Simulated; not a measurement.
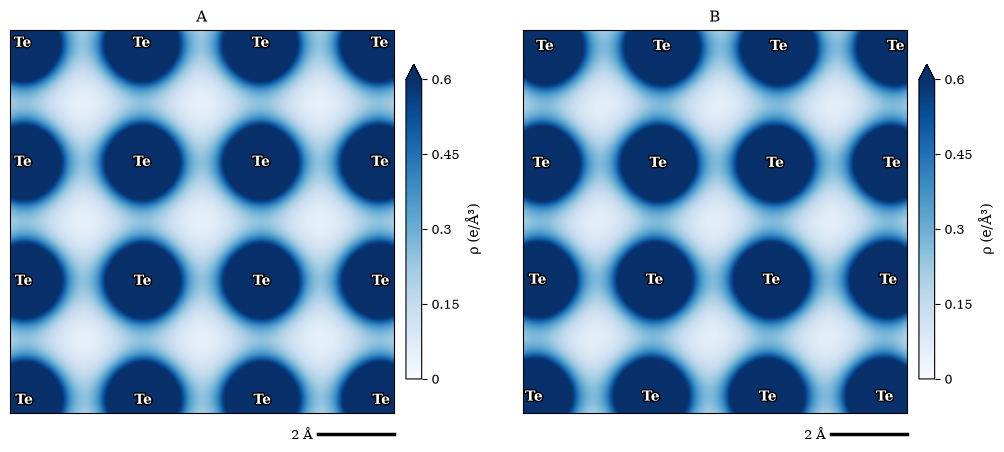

Te. The valence electron density of two cells that differ in size and shape, on the (100) plane of each (indices in the axes of the calculation cell), at one length scale and on one colour scale: A has 31.2 Å³ an atom and B 29.5.

Computed with DFT PBEsol, scalar-relativistic, plane waves, PAW.

The density is the valence pseudo-density of a PAW calculation; it isn't the true density close to the nuclei.

The larger cell:

```cif
data_structure
_symmetry_space_group_name_H-M 'P 1'
_symmetry_Int_Tables_number 1
_cell_length_a 3.1474
_cell_length_b 3.1474
_cell_length_c 3.1474
_cell_angle_alpha 90.264
_cell_angle_beta 90.264
_cell_angle_gamma 90.264
_cell_volume 31.18
loop_
_atom_site_label
_atom_site_type_symbol
_atom_site_fract_x
_atom_site_fract_y
_atom_site_fract_z
_atom_site_occupancy
Te1 Te 0.50000 0.50000 0.50000 1
```

The smaller cell: a = 3.092 Å, b = 3.092 Å, c = 3.092 Å, α = 88.20°, β = 88.20°, γ = 88.20°.

What changes from the larger cell to the smaller?

From the larger cell to the smaller, Te–Te goes from 3.15 to 3.09 Å, and the density at its midpoint from 0.25 to 0.27 e/Å³; the pressure goes from 0.1 to 3.6 GPa.

Two timed runs behind this (PBEsol single point) needed 16 s of wall time each, on one thread of Arm Neoverse N1. Launch command: `dft run input.yaml --threads 1 --pin off --max-ram 2048MiB --backend cpu --events-out ev --progress --plain --runs-dir out`. The hosts were shared, and the program was a development build.
